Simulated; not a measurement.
**A Fermi-surface study of Zr2Au in space group I4/mmm**

Input

```yaml
crystal:
  lattice:
    - [-1.636, 1.636, 5.75]
    - [1.636, -1.636, 5.75]
    - [1.636, 1.636, -5.75]
  atoms:
    - { symbol: Zr, position: [0.34, 0.34, 0.0] }
    - { symbol: Zr, position: [0.66, 0.66, 0.0] }
    - { symbol: Au, position: [0.0, 0.0, 0.0] }
basis:
  ecutwfc: 420
kpoints:
  mp_grid: { grid: [16, 16, 16] }
hamiltonian:
  xc: pbe
scf:
  occupations: { method: gaussian, width: 0.05 }
output:
  forces: true
  eigenvalues: true
  eigenstates:
    nscf_kmesh: { grid: [20, 20, 20] }
    top_band: c12
    de_dk: true
    localisation: true
  stress: true
checkpoint:
  write: ck
  compress: false
  write_wavefunctions: false
  write_every: 100000
magnetization:
  noncollinear: true
  spin_orbit: true
```

Command:

```sh
dft run input.yaml --threads 1 --pin off --max-ram 3072MiB --backend cpu --events-out ev --progress --plain --runs-dir out
```

The calculation used DFT PBE, spin-orbit coupling, plane waves, PAW; levels and slopes on a k mesh at the converged density. Non-magnetic. With an inversion centre and no moment every band is doubly degenerate; a pair is shown and named once. The levels come from a k mesh of 20×20×20 points. Unrelaxed database geometry (residual pressure 5 GPa).

## 1. The sheets

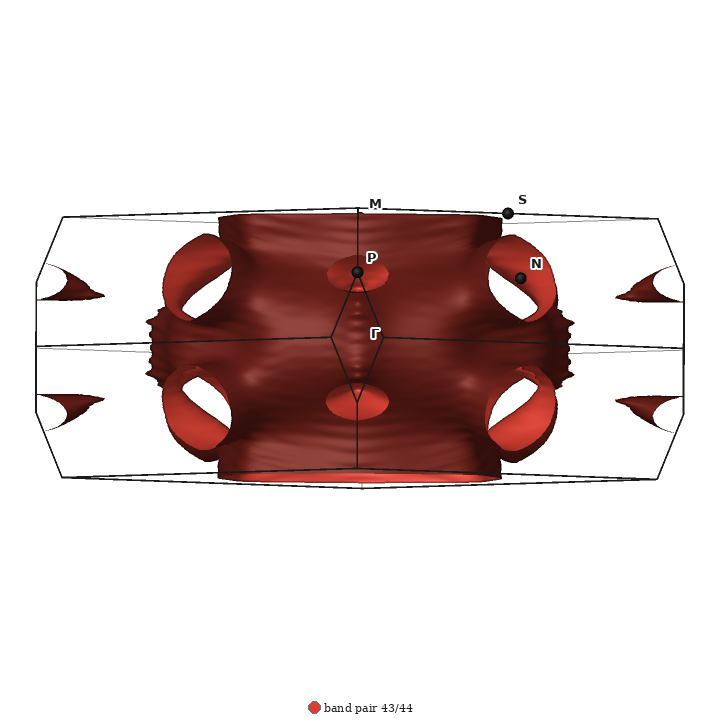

The figure shows the computed Fermi surface of this crystal. One band crosses. The brighter face of a sheet looks towards empty states.

Question: Summarise the topology of this Fermi surface.

Answer: One doubly degenerate band crosses the Fermi level; this is a three-dimensional metal. Band pair 45/46 ends within 23 meV of the level without crossing it.

Band pair 43/44: two hole pockets centred at P (each 0.38 % of the zone) and a multiply connected open sheet, with filled and empty regions both running through the repeated zones in all directions (the band is filled at X and empty at Γ, M, P and N). A pocket cut by a face of the zone is counted once with the part on the opposite face.

Question: What does the calculation give for N(E_F) and the Drude plasma frequency?

Answer: The density of states at the Fermi level is 1.3 states/eV per primitive cell. The intraband plasma frequencies along the cartesian axes x, y and z of the cell as given are 3.3, 3.3 and 3.5 eV.

## 2. Cuts and bands

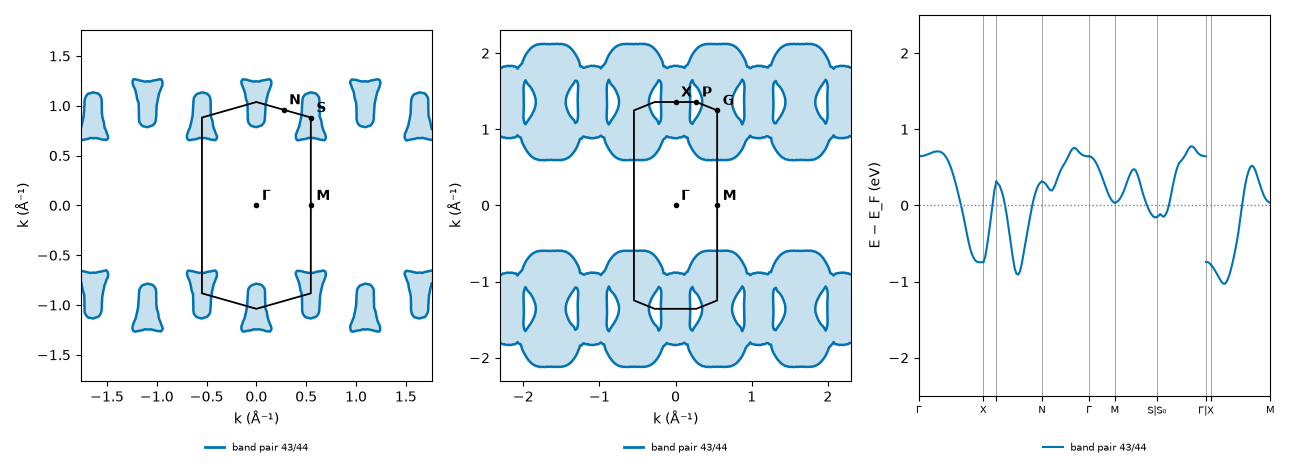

This crystal: cuts through the Fermi surface in the plane through Γ, M and N and the plane through Γ, M and X, filled states shaded, and the bands that cross the Fermi level.

Question: Give each band's level at the labelled points, in eV from the Fermi level.

Answer:
| band | Γ | M | X | P | N |
| --- | --- | --- | --- | --- | --- |
| band pair 43/44 | +0.65 | +0.04 | −0.74 | +0.31 | +0.31 |

Negative values are filled states.

## 3. Speeds

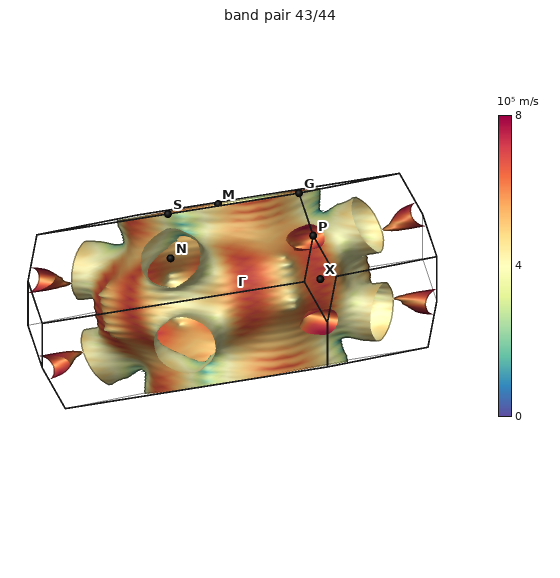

Fermi surface of this crystal, coloured by the Fermi speed.

Question: Give the range and mean of the Fermi speed for each band.

Answer: Band pair 43/44: 2.7 to 6.9 × 10⁵ m/s over most of the sheet, 4.7 × 10⁵ m/s on average over states.

## 4. Weight on the atoms

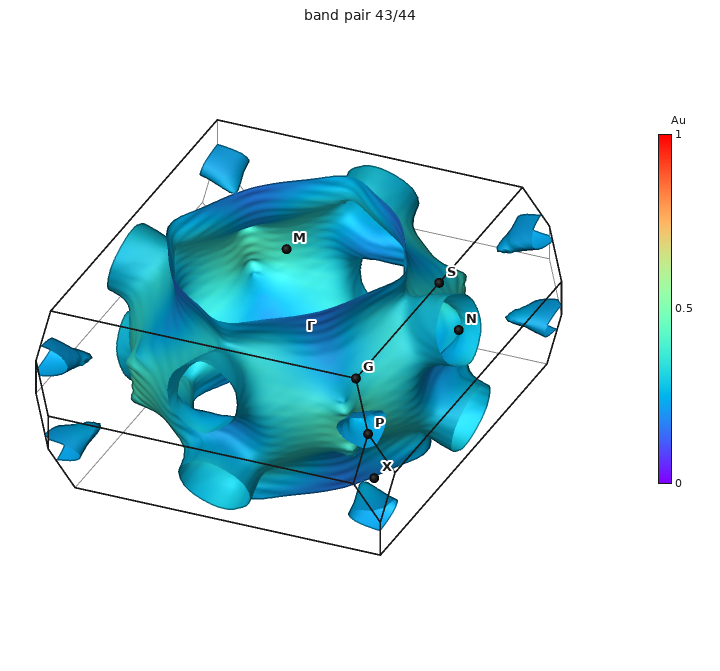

Fermi surface of this crystal, coloured by the weight of the states on Au (Voronoi cells).

Question: How much Au character do the sheets have, and what else?

Answer: Band pair 43/44: Zr (72 %) and Au (28 %).

A band edge lies within 0.03 eV of the Fermi level, so pockets and density of states there aren't settled. The mesh is coarse (steps of 0.14 Å⁻¹). Necks and pockets thinner than about two mesh steps aren't resolved, so separate pockets may in truth be joined.

Time for the whole run: 9 min on 1 thread of AMD EPYC 7B13 (Zen 3), with other jobs on the host, peak memory 1.9 GiB.
